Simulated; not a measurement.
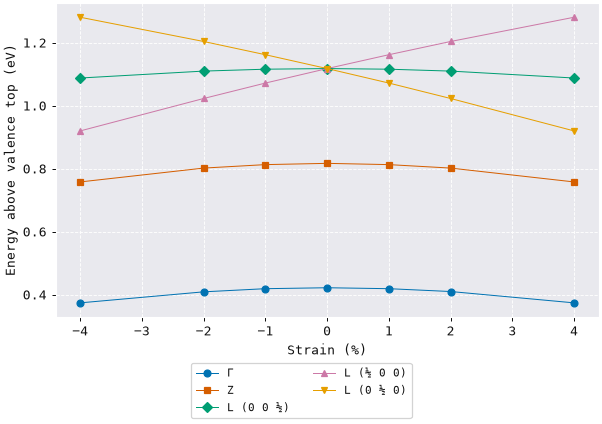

Lowest conduction level at each named k point, counted from the valence-band top at Γ.

System: Bi2Te2Se, space group R-3m, 5 atoms in the primitive cell; unstrained, a = 4.322 Å, c = 31.757 Å (hexagonal axes). The cell is sheared in the xy plane (tensor component εxy = 0.5 times the value listed). The atoms are relaxed in each cell. Points keep the names of the unstrained cell; those that the strain makes unlike carry their reduced coordinates. Level of theory: PBEsol, built-in PAW, no spin polarisation, no spin-orbit coupling, 6×6×6 k mesh, 420 eV cutoff, Fermi-Dirac smearing of 0.05 eV.

**How does the strain split the L points of the conduction band?**

Unstrained, the L points are equivalent. At −4 % the lowest conduction level is 0.92 eV at L (½ 0 0), 1.09 eV at L (0 0 ½) and 1.28 eV at L (0 ½ 0) above the valence top, a splitting of 0.36 eV, or 90 meV for each 1 % of strain on average.

**Which of these conduction levels is lowest, and does that change?**

The lowest is the one at Γ, over the whole range, so among these points the gap stays direct.

The values:
```
strain  Γ (eV)  Z (eV)  L (0 0 ½) (eV)  L (½ 0 0) (eV)  L (0 ½ 0) (eV)
  −4 %    0.37    0.76            1.09            0.92            1.28
  −2 %    0.41    0.80            1.11            1.02            1.20
  −1 %    0.42    0.81            1.12            1.07            1.16
   0 %    0.42    0.82            1.12            1.12            1.12
  +1 %    0.42    0.81            1.12            1.16            1.07
  +2 %    0.41    0.80            1.11            1.20            1.02
  +4 %    0.37    0.76            1.09            1.28            0.92
```

Spin-orbit coupling is left out, which matters for Bi, Te and Se and can close so small a gap. The PAW data sets were made with another functional. With spin-orbit coupling the bands at Γ invert, which makes this a topological insulator. The cell is a database's computed one.

Timing: 7 timed runs behind this (PBEsol relaxation; inputs of 5 atoms) needed 28 s to 1.9 min of wall time each (median 86 s), on 2 threads of Arm Neoverse V1. Launch command: `dft run input.yaml --threads 2 --pin off --max-ram 5632MiB --backend cpu --events-out ev --progress --plain --runs-dir out`. The hosts were shared with other jobs. The program was a development build.
